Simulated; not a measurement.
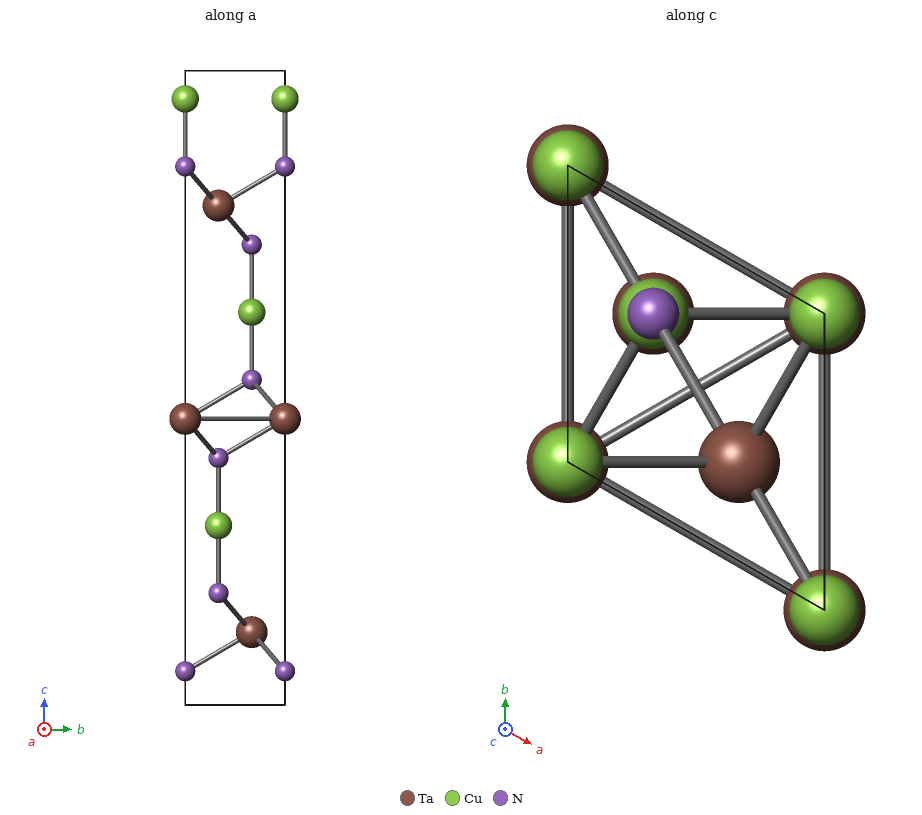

This ball-and-stick model is shown along the a axis and along the c axis. The edges of the conventional unit cell are marked.

TaCuN$_{2}$, space group P3m1 (No. 156), a = 3.12 Å, b = 3.12 Å, c = 17.19 Å, α = 90.00°, β = 90.00°, γ = 120.00°.

Electronic-structure method: DFT PBEsol, scalar-relativistic, plane waves, PAW. Parameters: 420 eV cutoff, k-points about 0.19 Å⁻¹ apart, Gaussian smearing of 0.03 eV, no spin polarisation.

**Is it conducting or gapped at this level?**

A semiconductor at this level, with a gap of 0.31 eV on the k-mesh (the true edges may lie between mesh points, so the gap can be somewhat smaller).

**State the hydrostatic pressure.**

The computed pressure is 2.5 GPa (compressed: it would expand). The stress isn't hydrostatic: its largest component is 6.8 GPa in size.

Its origin is a measured structure from the Crystallography Open Database. The crystal was then opened or pressed together across a cut. An electronic-structure calculation with the program was run on it.

At this level of theory the cell isn't at rest (forces up to 3.0 eV/Å), so its distances can differ from those at equilibrium, the more so the softer the solid.

Timing: the PBEsol single point behind this (12 atoms in its input) needed 22 s (wall time) on 2 threads of Arm Neoverse V1, with a peak memory of 0.63 GiB. The command was `dft run input.yaml --threads 2 --pin off --max-ram 5120MiB --backend cpu --events-out ev --progress --plain --runs-dir out`. The host was shared, and the program was a development build.
